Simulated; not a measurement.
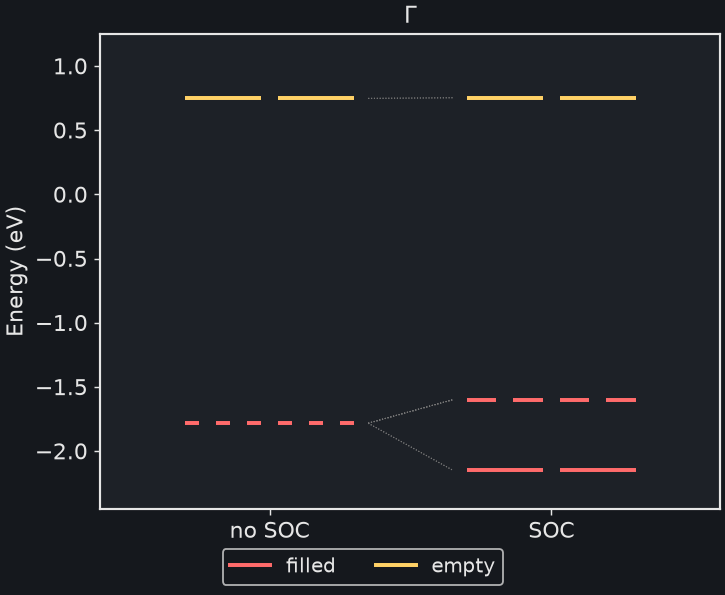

Levels at Γ, each bar one state with spin counted. Zero is the valence top without spin-orbit coupling, and the two sets are aligned on the mean of the six top valence states at Γ.

System: rocksalt AgBr, space group Fm-3m, 2 atoms in the primitive cell; cubic a = 5.784 Å. Run without spin-orbit coupling: PBE, all-electron LAPW, 7×7×7 k mesh, Fermi-Dirac smearing of 0.02 eV. Run with it: PBE, all-electron LAPW, 7×7×7 k mesh, Fermi-Dirac smearing of 0.02 eV. Neither carries moments.

Question: How does spin-orbit coupling split the valence top at Γ?

Answer: The threefold valence top at Γ (six states with spin) splits into a fourfold level on top and a twofold one 0.55 eV below it, the split-off level.

Question: What happens to the direct gaps?

Answer: The vertical gap goes from 2.53 to 2.35 eV at Γ. A third of the splitting is 0.18 eV, which accounts for the change at Γ: the fourfold level rises by about that much.

LDA, GGA and most meta-GGA functionals understate gaps. The cell is a database's computed one.

Run times: of two timed runs behind this (inputs of 2 atoms), the shorter took 7 s of wall time and the longer 56 s, on one thread (processor not recorded). The program was a development build.
